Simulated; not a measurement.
WSe2: band-structure calculation (part 2 of 2)

WSe2 (P-6m2, 3 atoms in the cell); DFT, PBE0, plane waves, PAW, no spin polarisation; cutoff 420 eV, 6×6×4 k-mesh, fixed occupations. The structure derives from a Materials Project entry. The geometry comes from this level: r2scan-rvv10.

Geometry of the input (Å; fractional positions):
```
3.2972  0.0000  0.0000
-1.6486  2.8555  0.0000
0.0000  0.0000  7.1843
W  0.0000  0.0000  0.0000
Se 0.3333  0.6667  0.2319
Se 0.3333  0.6667  0.7681
```

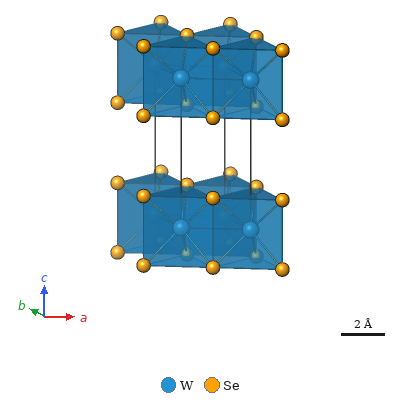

**Figure 1.** The structure (polyhedral view of the cell of the calculation, seen slightly off an axis; polyhedra are completed across the faces of the cell).

The program's output, continued:
```
SCF iter   1: F=—  HF=-21325.986888 eV  |F-HF|=—  |Δ(HF+E_count)|=         —  Δρ=6.60e-5  dr2=3.58e-6  ethr=1.41e-6  ⟨swp⟩=2.0  Hψ=1261  notcnv=0
preconditioner: auto → none  [insulator: Δε(μ)=2.574 eV  Ē_g=10.403 eV  n_scr=22 (ndim 8)  ℏωp=19.2 eV  f_vac=0.161]
SCF iter   2: F=—  HF=-21325.986890 eV  |F-HF|=—  |Δ(HF+E_count)|=   1.44e-6  Δρ=2.30e-5  dr2=3.99e-7  ethr=7.11e-9  ⟨swp⟩=4.0  Hψ=2067  notcnv=0
SCF iter   3: F=—  HF=-21325.986891 eV  |F-HF|=—  |Δ(HF+E_count)|=   1.31e-6  Δρ=1.52e-5  dr2=1.15e-7  ethr=3.24e-10  ⟨swp⟩=3.4  Hψ=1751  notcnv=0
SCF iter   4: F=—  HF=-21325.986891 eV  |F-HF|=—  |Δ(HF+E_count)|=   2.06e-8  Δρ=3.13e-6  dr2=1.45e-8  ethr=1.82e-10  ⟨swp⟩=3.0  Hψ=1357  notcnv=0
SCF iter   5: F=—  HF=-21325.986891 eV  |F-HF|=—  |Δ(HF+E_count)|=   6.26e-8  Δρ=2.39e-6  dr2=4.31e-9  ethr=7.99e-12  ⟨swp⟩=4.4  Hψ=1845  notcnv=0
SCF iter   6: F=—  HF=-21325.986891 eV  |F-HF|=—  |Δ(HF+E_count)|=   1.74e-9  Δρ=8.22e-7  dr2=1.08e-9  ethr=7.61e-12  ⟨swp⟩=3.0  Hψ=1363  notcnv=0
SCF iter   7: F=-21325.986891 eV  HF=-21325.986891 eV  |F-HF|=1.42e-10  |Δ(HF+E_count)|=   4.43e-9  Δρ=6.81e-7  dr2=3.16e-10  ethr=1.34e-12 (applied; sched 1.00e-12)  ⟨swp⟩=3.9  Hψ=1797  notcnv=0
SCF 3 converged in 7 iterations: F = -21325.986891 eV  dr2 = 3.16e-10
  Residual-converged pass: ⟨swp⟩=2.1  Hψ=1144  notcnv=0  max |occ|·‖R‖ = 4.8e-7 eV (tolerance 5.4e-7 eV)  dr2=3.16e-10  dr2_onsite=1.08e-11  max |Δocc| = 0.0e0
hybrid outer 2: dexx = +2.113e-6 eV, tail = 6.65e-8 eV, Δε = 2.76e-3 eV (about 1.21e-4 eV left of the loop's levels), ΔF = 1.23e-2 eV/Å (tail 2.44e-3)
Frozen-core exchange: fock
SCF iter   1: F=—  HF=-21325.986891 eV  |F-HF|=—  |Δ(HF+E_count)|=         —  Δρ=1.76e-6  dr2=1.46e-9  ethr=7.23e-10  ⟨swp⟩=2.3  Hψ=1268  notcnv=0
preconditioner: auto → none  [insulator: Δε(μ)=2.575 eV  Ē_g=10.403 eV  n_scr=22 (ndim 8)  ℏωp=19.2 eV  f_vac=0.162]
SCF iter   2: F=-21325.986891 eV  HF=-21325.986891 eV  |F-HF|=3.64e-12  |Δ(HF+E_count)|=  6.55e-10  Δρ=3.90e-7  dr2=1.59e-10  ethr=2.82e-12  ⟨swp⟩=4.0  Hψ=2141  notcnv=0
SCF 4 converged in 2 iterations: F = -21325.986891 eV  dr2 = 1.59e-10
  Residual-converged pass: ⟨swp⟩=2.0  Hψ=989  notcnv=0  max |occ|·‖R‖ = 8.1e-7 eV (tolerance 9.1e-7 eV)  dr2=1.59e-10  dr2_onsite=2.43e-11  max |Δocc| = 0.0e0
  greatest PAW one-centre occupation: 1.000 electrons in one spin orbital (limit 2), on the Se atom at site 2 (counted from 0), in its partial waves of l = 2
hybrid outer 3: dexx = +6.133e-10 eV, tail = 3.87e-10 eV, Δε = 6.16e-5 eV (about 1.01e-5 eV left of the loop's levels), ΔF = 1.46e-4 eV/Å (tail 1.86e-4)
the search or the solves at the SCF's close seem to have found levels that the self-consistency loop had missed (the run counts 1). By its estimate they hold under 1e-12 electrons; where the run keeps them, the occupations were computed again with them
NSCF: frozen V_eff on 7 k-points
hybrid SCF converged: 3 outer / 16 inner (+5 warm-up), last move |dexx| = 6.13e-10 eV, tail = 3.87e-10 eV
Stability not checked: this state was not tested for a lower state beside it, because the functional holds exact exchange (a hybrid, or Hartree-Fock), whose exchange loop this test does not read (fock_operator; see scf.lower_state_search)
Free energy (F): -21325.986891 eV
Frozen-core exchange: fock
Harris-Foulkes:  -21325.986891 eV  (|F-HF|=3.64e-12)
Internal energy: -21325.986891 eV  (E = F + TS)
E sigma→0 (E₀):  -21325.986891 eV
Fermi energy:    10.230037 eV
--- Per-component energies (eV) ---
  E_band       = -1069.848275
  E_kinetic    = 685.966047
  E_local      = -6858.206710  (includes V_loc(G=0)·N_el)
  E_nonlocal   = -1189.755278
  E_hartree    = 3279.349706
  E_xc         = -366.560689
  E_vxc        = -336.616502  (∫ρ·V_xc dr)
  E_exx        = -196.295967  (= α·E_x^exact, valence–valence)
  E_paw        = -12295.745996  (= ΣΔE_a)
  E_vpaw       = 462.657829  (= ΣTr[D̂ρ^β])
  E_aug_tail   = -0.001250  (compensation charges beyond the density's cutoff)
  E_ewald      = -4379.605303
  E_core_change = -5.131453  (= ΣΔE_core)
  E_smearing   = -0.000000  (= −TS)
  E_closure    = 0.000000  (closes the sum)
  Σ components = -21325.986891   (vs F -21325.986891, Δ=3.64e-12)
--- Forces (eV/Å), atoms counted from 1 ---
  atom   1  W      0.00000000    -0.00000000     0.00000000
  atom   2  Se     0.00000000     0.00000000    -0.21990901
  atom   3  Se    -0.00000000     0.00000000     0.21990901
  max |Σ_I F_I| component: 1.50e-17 eV/Å
--- Stress (GPa, compression-positive) ---
       -1.152511       0.000000      -0.000000
        0.000000      -1.152511       0.000000
       -0.000000       0.000000      -0.146127
  P = ⅓ Tr σ = -0.8170 GPa (-8.170 kbar)
--- Band table (eV; the first three rows and the last of 21) ---
  k-point 0: bands = ["-67.7587", "-41.3308", "-41.3308", "-41.3304", "-41.3304", "-41.2921", "-41.2921", "-41.2908", "-41.2908", "-41.2769", "-41.2743", "-30.6501", "-30.4836", "-30.4836", "-6.3002", "-4.7484", "2.8383", "7.3623", "7.3623", "8.3903", "8.7561", "8.7561", "9.4017", "14.5403", "14.5403", "14.6693", "14.6693"]
  k-point 1: bands = ["-67.7587", "-41.3308", "-41.3308", "-41.3304", "-41.3304", "-41.2921", "-41.2921", "-41.2908", "-41.2908", "-41.2768", "-41.2744", "-30.6500", "-30.4836", "-30.4836", "-6.2658", "-4.8129", "3.0681", "7.3667", "7.3667", "7.5512", "8.7477", "8.7477", "9.9472", "14.5044", "14.5044", "14.7149", "14.7149"]
  k-point 2: bands = ["-67.7587", "-41.3308", "-41.3308", "-41.3304", "-41.3304", "-41.2921", "-41.2921", "-41.2908", "-41.2908", "-41.2767", "-41.2745", "-30.6500", "-30.4836", "-30.4836", "-6.2286", "-4.8795", "3.3383", "6.9346", "7.3711", "7.3711", "8.7392", "8.7392", "10.2286", "14.4797", "14.4797", "14.7495", "14.7495"]
  k-point 20: bands = ["-67.7430", "-41.3289", "-41.3277", "-41.3276", "-41.3274", "-41.2942", "-41.2932", "-41.2923", "-41.2919", "-41.2743", "-41.2719", "-30.6995", "-30.6825", "-30.5817", "-3.6659", "-3.6162", "3.9886", "4.1651", "5.2102", "6.0634", "6.2831", "7.0575", "10.2300", "12.9041", "14.1082", "15.4891", "16.5857"]
```

File bands.tsv:
```
# k_distance	band_0	band_1	band_2	band_3	band_4	band_5	band_6	band_7	band_8	band_9	band_10	band_11	band_12	band_13	band_14	band_15	band_16	band_17	band_18	band_19	band_20	band_21	band_22	band_23	band_24	band_25	band_26
# fermi_ev = 10.230037
# lock_threshold_ev = 1e-6
# [0, 0, 0] at k_distance = 0.000000
# [0.5, 0, 0] at k_distance = 1.100202
# [0.3333333333, 0.3333333333, 0] at k_distance = 1.735403
# [0, 0, 0.5] at k_distance = 3.078960
# [0.5, 0, 0.5] at k_distance = 4.179162
# [0.3333333333, 0.3333333333, 0.5] at k_distance = 4.814363
# [0.177083, 0.177083, 0] at k_distance = 5.553176
# levels_relative_to = fermi_ev
# free_energy_ev = -21325.986891
# largest_residual_norms_ev = 6.914e-5 1.266e-4 1.856e-4 1.286e-4 1.351e-4 1.253e-4 1.268e-4 1.196e-4 1.200e-4 1.335e-4 1.253e-4 8.506e-5 7.674e-5 7.860e-5 2.315e-4 2.580e-4 7.857e-4 5.660e-4 7.930e-4 1.072e-3 1.131e-3 1.223e-3 9.632e-4 6.398e-4 1.029e-3 1.254e-3 8.514e-4
0.000000	-77.988709	-51.560812	-51.560812	-51.560437	-51.560437	-51.522164	-51.522164	-51.520843	-51.520843	-51.506909	-51.504339	-40.880127	-40.713618	-40.713618	-16.530220	-14.978443	-7.391717	-2.867728	-2.867728	-1.839762	-1.473912	-1.473912	-0.828298	4.310241	4.310241	4.439309	4.439309
1.100202	-77.974825	-51.561137	-51.560085	-51.556124	-51.555769	-51.523681	-51.523065	-51.522928	-51.521460	-51.504731	-51.501952	-41.012071	-40.819448	-40.784455	-14.297427	-13.958543	-7.342251	-5.806911	-5.104125	-3.525910	-2.219100	-1.439014	-1.248248	3.698694	3.963231	5.461017	5.571782
1.735403	-77.973086	-51.558978	-51.557743	-51.557667	-51.557437	-51.524235	-51.523214	-51.522294	-51.522018	-51.504548	-51.501728	-40.929423	-40.912534	-40.811860	-13.965680	-13.768485	-6.186700	-6.136082	-5.099181	-4.648183	-3.795406	-2.486492	-0.092391	2.674394	4.481567	4.693717	6.687512
3.078960	-77.988705	-51.560816	-51.560816	-51.560436	-51.560436	-51.522159	-51.522159	-51.520849	-51.520849	-51.506730	-51.504534	-40.879997	-40.713669	-40.713669	-16.458624	-15.109556	-6.891745	-3.295414	-2.858948	-2.858948	-1.490825	-1.490825	-0.001407	4.249637	4.249637	4.519445	4.519445
4.179162	-77.974823	-51.561136	-51.560076	-51.556121	-51.555764	-51.523721	-51.523032	-51.522884	-51.521485	-51.504532	-51.502157	-41.012280	-40.819320	-40.784442	-14.226646	-14.041419	-7.255661	-5.959710	-4.725185	-3.550202	-2.977033	-1.184964	-1.126637	3.710092	4.221192	4.787636	5.868688
4.814363	-77.973079	-51.558976	-51.557747	-51.557668	-51.557436	-51.524201	-51.523249	-51.522320	-51.521978	-51.504355	-51.501928	-40.929510	-40.912553	-40.811723	-13.895984	-13.846256	-6.241450	-6.064960	-5.019883	-4.166679	-3.946919	-3.172511	0.000000	2.674037	3.878163	5.259020	6.355643
5.553176	-77.979270	-51.560470	-51.559959	-51.557961	-51.557674	-51.523153	-51.522650	-51.522323	-51.521403	-51.505430	-51.502728	-40.900732	-40.839265	-40.779466	-15.175150	-14.336531	-5.931962	-5.409775	-4.415181	-3.670286	-2.588475	-1.403679	-1.070745	2.561793	3.700412	4.277056	6.108267
```

File rho_z.tsv:
```
# z_ang	rho[e/angstrom^3]
# format = dft-planar-average/11
# lattice	3.297212880	0.000000000	0.000000000
# lattice	-1.648606440	2.855470116	0.000000000
# lattice	0.000000000	0.000000000	7.184268008
# sites	3
# site	74	0.000000000	-0.000000000	0.000000000
# site	34	-0.000000000	1.903646744	1.666161740
# site	34	-0.000000000	1.903646744	5.518106269
0.000000	1.133098e0
0.143685	1.109571e0
0.287371	1.023401e0
0.431056	8.673143e-1
0.574741	6.839041e-1
0.718427	5.400608e-1
0.862112	4.709910e-1
1.005798	4.906670e-1
1.149483	6.296101e-1
1.293168	9.589801e-1
1.436854	1.497841e0
1.580539	1.996522e0
1.724224	2.034695e0
1.867910	1.560345e0
2.011595	9.669351e-1
2.155280	5.573894e-1
2.298966	3.410649e-1
2.442651	2.293699e-1
2.586336	1.609405e-1
2.730022	1.101968e-1
2.873707	7.385840e-2
3.017393	4.904914e-2
3.161078	3.300903e-2
3.304763	2.317475e-2
3.448449	1.801872e-2
3.592134	1.635523e-2
3.735819	1.801872e-2
3.879505	2.317475e-2
4.023190	3.300903e-2
4.166875	4.904914e-2
4.310561	7.385840e-2
4.454246	1.101968e-1
4.597932	1.609405e-1
4.741617	2.293699e-1
4.885302	3.410649e-1
5.028988	5.573894e-1
5.172673	9.669351e-1
5.316358	1.560345e0
5.460044	2.034695e0
5.603729	1.996522e0
5.747414	1.497841e0
5.891100	9.589801e-1
6.034785	6.296101e-1
6.178470	4.906670e-1
6.322156	4.709910e-1
6.465841	5.400608e-1
6.609527	6.839041e-1
6.753212	8.673143e-1
6.896897	1.023401e0
7.040583	1.109571e0
```

File v_z.tsv:
```
# z_ang	v_es[eV]	v_tot[eV]
# format = dft-planar-average/11
# xc	pbe0
# density_cutoff_ev	1680
# datasets	W=:simpson_from_first_knot:soft:fock:shift=0	Se=:simpson_from_first_knot:soft:fock:shift=0
# lattice	3.297212880	0.000000000	0.000000000
# lattice	-1.648606440	2.855470116	0.000000000
# lattice	0.000000000	0.000000000	7.184268008
# sites	3
# site	74	0.000000000	-0.000000000	0.000000000
# site	34	-0.000000000	1.903646744	1.666161740
# site	34	-0.000000000	1.903646744	5.518106269
0.000000	-5.482904e0	-1.679055e1
0.143685	-4.971480e0	-1.615515e1
0.287371	-3.500486e0	-1.441206e1
0.431056	-1.303417e0	-1.177676e1
0.574741	1.237759e0	-8.788024e0
0.718427	3.421902e0	-6.208179e0
0.862112	4.636147e0	-4.810970e0
1.005798	5.077266e0	-4.315284e0
1.149483	5.299981e0	-4.212216e0
1.293168	5.554662e0	-4.112856e0
1.436854	5.781902e0	-4.040036e0
1.580539	5.968180e0	-3.851584e0
1.724224	6.155486e0	-3.532673e0
1.867910	6.409430e0	-2.930785e0
2.011595	6.812920e0	-2.059975e0
2.155280	7.487613e0	-7.783285e-1
2.298966	8.652596e0	9.920525e-1
2.442651	1.041860e1	3.435738e0
2.586336	1.234445e1	6.039925e0
2.730022	1.372359e1	8.149232e0
2.873707	1.451699e1	9.592186e0
3.017393	1.501767e1	1.074661e1
3.161078	1.532859e1	1.157880e1
3.304763	1.551767e1	1.238794e1
3.448449	1.561566e1	1.265864e1
3.592134	1.564812e1	1.204995e1
3.735819	1.561566e1	1.265864e1
3.879505	1.551767e1	1.238794e1
4.023190	1.532859e1	1.157880e1
4.166875	1.501767e1	1.074661e1
4.310561	1.451699e1	9.592186e0
4.454246	1.372359e1	8.149232e0
4.597932	1.234445e1	6.039925e0
4.741617	1.041860e1	3.435738e0
4.885302	8.652596e0	9.920525e-1
5.028988	7.487613e0	-7.783285e-1
5.172673	6.812920e0	-2.059975e0
5.316358	6.409430e0	-2.930785e0
5.460044	6.155486e0	-3.532673e0
5.603729	5.968180e0	-3.851584e0
5.747414	5.781902e0	-4.040036e0
5.891100	5.554662e0	-4.112856e0
6.034785	5.299981e0	-4.212216e0
6.178470	5.077266e0	-4.315284e0
6.322156	4.636147e0	-4.810970e0
6.465841	3.421902e0	-6.208179e0
6.609527	1.237759e0	-8.788024e0
6.753212	-1.303417e0	-1.177676e1
6.896897	-3.500486e0	-1.441206e1
7.040583	-4.971480e0	-1.615515e1
```

Summary:

```json
{"quantity": "outcome", "value": "converged"}
{"quantity": "space group (tolerance 0.01 Å)", "value": "P-6m2 (187)"}
{"quantity": "electrons treated", "value": "46"}
{"quantity": "free energy", "value": "−21325.9869 eV"}
{"quantity": "Fermi energy", "value": "10.230 eV"}
{"quantity": "gap on the k-point mesh", "value": "2.57 eV"}
{"quantity": "pressure", "value": "−0.82 GPa"}
{"quantity": "largest force (length of the vector)", "value": "0.220 eV/Å"}
{"quantity": "hardware", "value": "2 threads of Arm Neoverse V2, 24 GiB of memory available, shared host"}
{"quantity": "wall time", "value": "96 s (CPU time 3.1 min)"}
{"quantity": "peak memory", "value": "2 GiB"}
```

Notes:

The program warns: the exchange loop's threshold is looser than advised for the stress; the SCF threshold is looser than advised for the printed stress. Spin–orbit coupling is left out, which matters for W.
